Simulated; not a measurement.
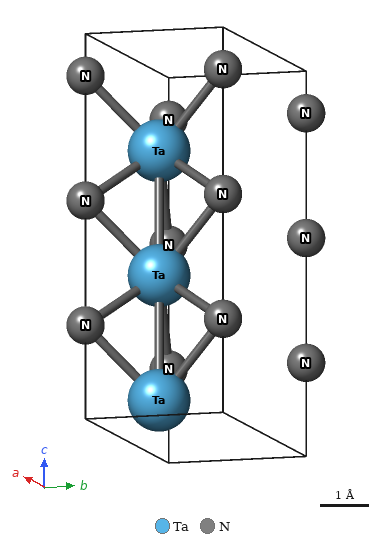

A ball-and-stick rendering, viewed from a general direction. The conventional unit cell is outlined; an atom on or near a face, edge or corner is repeated at each equivalent position.

TaN, space group P3m1 (No. 156), a = 2.92 Å, b = 2.92 Å, c = 8.86 Å, α = 90.00°, β = 90.00°, γ = 120.00°.

Run with DFT PBEsol, scalar-relativistic, plane waves, PAW and these settings: a 420 eV plane-wave basis, k-points about 0.11 Å⁻¹ apart, Gaussian smearing of 0.15 eV, no spin polarisation.

### How large a gap does the method give, if there is one?

No gap: in this calculation bands cross the Fermi level.

### What pressure does the calculation give for this cell?

The computed pressure is -8.0 GPa (stretched: it would shrink). The stress isn't hydrostatic: its largest component is 19.1 GPa in size.

The structure was taken from a structure as deposited in the Crystallography Open Database. The crystal was then opened or pressed together across a cut. A calculation with the program used it as input.

At this level of theory the run's own cell isn't at rest (stretched, at -8 GPa and forces up to 3.1 eV/Å), so its distances can differ from those at equilibrium, the more so the softer the solid.

Time and hardware: the PBEsol single point behind this (6 atoms in its input) took 35 s on 2 threads of Arm Neoverse V2, with a peak memory of 0.76 GiB. Command: `dft run input.yaml --threads 2 --pin off --max-ram 5120MiB --backend cpu --events-out ev --progress --plain --runs-dir out`. The host was shared, and the program was a development build.
